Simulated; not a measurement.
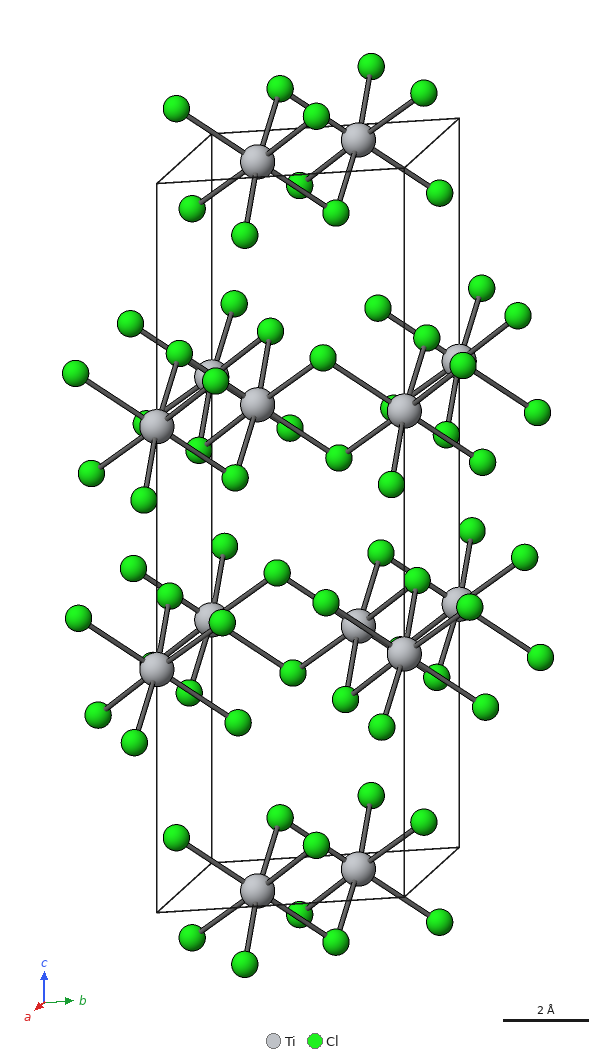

Ball-and-stick drawing of the structure, looking slightly off an axis. The frame is the conventional unit cell; atoms at its boundary are shown with their periodic copies. A few atoms beyond the faces are included.

Pairs joined by sticks: Cl–Ti up to 3.05 Å (cut-off distances).

The composition is TiCl3.

**How many neighbours does Ti have, and of what kind?**

Each Ti has six Cl in an octahedral arrangement at about 2.4 Å.

**Give the coordination environment of Cl.**

Two Ti in a bent arrangement at about 2.4 Å.

**In how many dimensions do the bonds extend?**

The bonds build TiCl3 layers parallel to (001).

Provenance: a structure as deposited in the Crystallography Open Database. Earlier steps of the study may have refined or changed the cell and positions. It was run through an electronic-structure code as a DFT input.

Cost: a run of the PBE+D3(BJ) single point behind this (8 atoms in its input) took 73 s (wall time) on one thread of Arm Neoverse V1, with a peak memory of 0.75 GiB. The host was shared with other jobs. The program was a development build.
